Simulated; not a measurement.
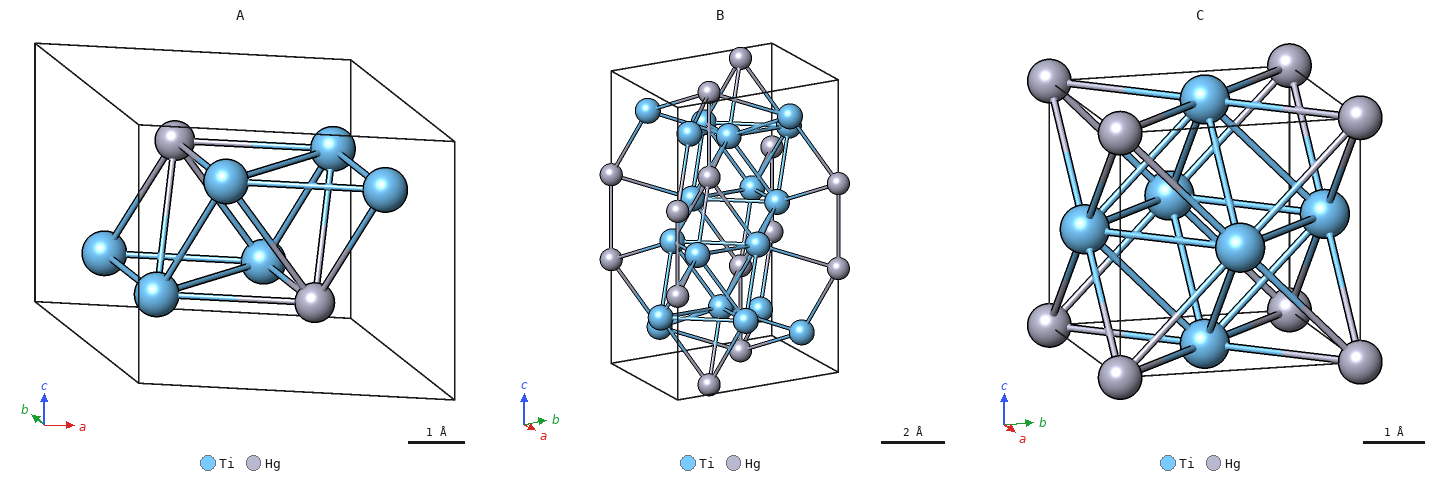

Three structures of Ti3Hg, each relaxed to rest (conventional cells in solid outline, small ones repeated, each panel with its own scale). Method: DFT PBE, scalar-relativistic, plane waves, PAW, without spin polarisation.

> Give the type and space group of each panel.

A: 8 atoms a cell on a primitive hexagonal lattice, P6_3/mmc; B: 24 atoms a cell on a rhombohedral (trigonal R) lattice, R-3m; C: Cu₃Au (L1₂) type, Pm-3m.

> Which of these is lowest in energy, and how far above it do the others lie?

C, then A (+32 meV/atom) and B (+355 meV/atom), energies at zero smearing.

> Collect the results in a table.

| panel | structure | E − E(lowest) (meV/atom) | volume (Å³/atom) | gap (eV) |
| --- | --- | --- | --- | --- |
| C | Pm-3m | 0 | 17.7 | metal |
| A | P6_3/mmc | 32 | 17.8 | metal |
| B | R-3m | 355 | 19.2 | metal |

Some of these may be structure types tried for this composition rather than known phases, and the most stable form need not be among them. Gaps are taken on the k-mesh, the band path or extra points of each run.

Cost: 3 timed runs behind this (PBE cell relaxation; inputs of 4 to 8 atoms) needed 38 to 92 s of wall time each, on one thread of AMD EPYC 7B13 (Zen 3) or Arm Neoverse V1 (where recorded). Some hosts were shared with other jobs. The program was a development build.
